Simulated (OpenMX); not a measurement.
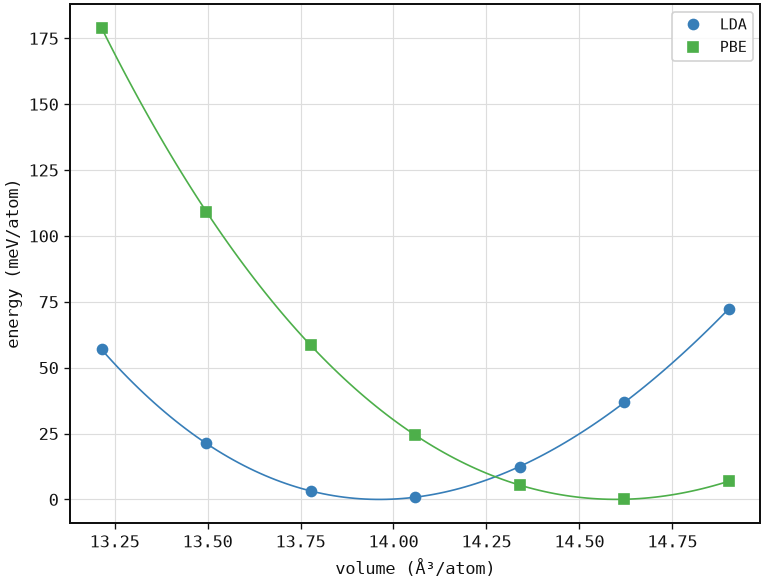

The picture above shows the energy against volume, with one curve for each functional, for Ir (space group Fm-3m).

Computed with OpenMX 3.8.5: DFT in numerical atomic orbitals with pseudopotentials, no spin polarisation; energies at scaled volumes of the given cell, shape and fractions fixed, counted from the fit's minimum, third-order Birch-Murnaghan fit. All runs: no spin polarisation.

| setting | value |
| --- | --- |
| k mesh | 13×13×13 |
| occupations | Fermi–Dirac |
| smearing width | 0.05 eV |

Settings that differ: LDA: potentials OpenMX-2013-LDA-set; PBE: potentials OpenMX-2013-PBE-set.

Tabulate the plotted points.

LDA:
| volume (Å³/atom) | energy (meV/atom) |
| --- | --- |
| 13.22 | 56.95 |
| 13.50 | 21.25 |
| 13.78 | 3.38 |
| 14.06 | 0.75 |
| 14.34 | 12.45 |
| 14.62 | 36.86 |
| 14.90 | 72.28 |

PBE:
| volume (Å³/atom) | energy (meV/atom) |
| --- | --- |
| 13.22 | 179 |
| 13.50 | 109 |
| 13.78 | 59 |
| 14.06 | 24 |
| 14.34 | 5 |
| 14.62 | 0 |
| 14.90 | 7 |

Wall times, where recorded: LDA single point (7 runs), 87 to 93 s each on one thread of Arm Neoverse V2; PBE single point (7 runs), 3.6 to 4.8 min each on one thread of Intel Xeon Platinum 8488C (Sapphire Rapids). The times give a sense of scale, and aren't a controlled comparison. The hosts were shared, so the times are rough.
